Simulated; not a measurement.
LuB₂Os₃: space group P6/mmm (No. 191), a = 5.455 Å, b = 5.455 Å, c = 3.064 Å, α = 90.00°, β = 90.00°, γ = 120.00°. Origin: a calculation's input that goes back to an entry of the Crystallography Open Database (an earlier step may have relaxed or displaced it). Forms under 0.4 % of the area are left out.

**Which faces does the BFDH rule predict for this crystal?**

The forms computed, by share of the surface:

| form | faces | d (Å) | share of area (%) |
| --- | --- | --- | --- |
| {100} | 6 | 4.724 | 75.5 |
| {001} | 2 | 3.064 | 24.5 |

Widths along a, b and c stand as 1.00 : 1.00 : 1.34.

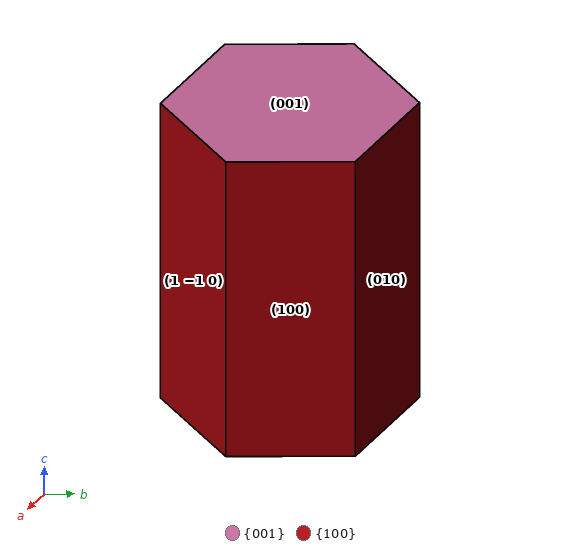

The computed shape, faces indexed. The rule is geometric and ignores bonding and growth conditions.

Cost: the run behind this (6 atoms in its input) took 42 s on 2 threads (processor not recorded). The program was a development build.
